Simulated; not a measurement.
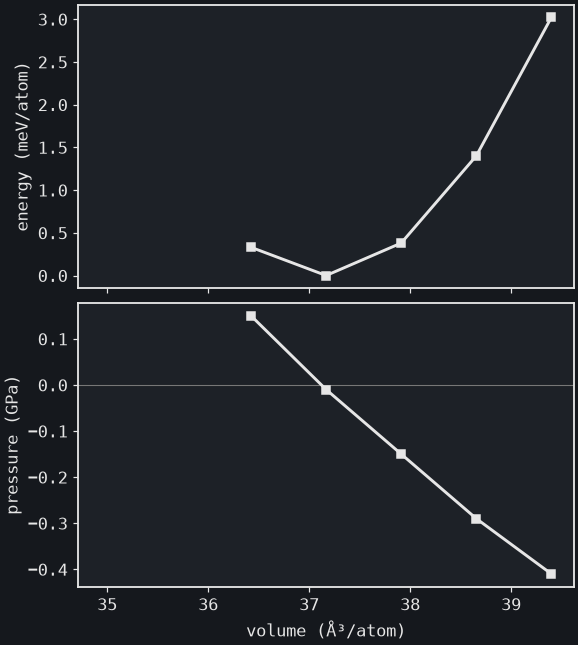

The picture above shows the energy and pressure against volume for Na, space group P6_3/mmc (No. 194).

Cell as given: a = 3.700 Å, b = 3.700 Å, c = 12.537 Å, α = 90.00°, β = 90.00°, γ = 120.00°; 4 atoms.

Calculation: plane-wave DFT, no spin polarisation; energies at scaled volumes of the given cell, shape and fractions fixed, counted from the fit's minimum, third-order Birch-Murnaghan fit. Level: PBE.

```
       setting        value
        k mesh        8×8×3
   occupations  Fermi–Dirac
smearing width      0.05 eV
    potentials   built-in PAW
   wave cutoff       420 eV
density cutoff      1680 eV
```

The points at volume 34.94 Å³/atom and 35.68 Å³/atom are left out of the plot. What values does the calculation give there?

```
volume (Å³/atom)  energy (meV/atom)  pressure (GPa)
           34.94               3.42            0.52
           35.68               1.45            0.33
```

Note: shape and atomic fractions are frozen while scaling, which makes layered, chain and framework solids too stiff.

Timing: the PBE equation of state behind this (4 atoms in its input) took 7.6 s on 2 threads of Intel Xeon Platinum 8581C (Emerald Rapids). The host was shared with other jobs. The program was a development build.
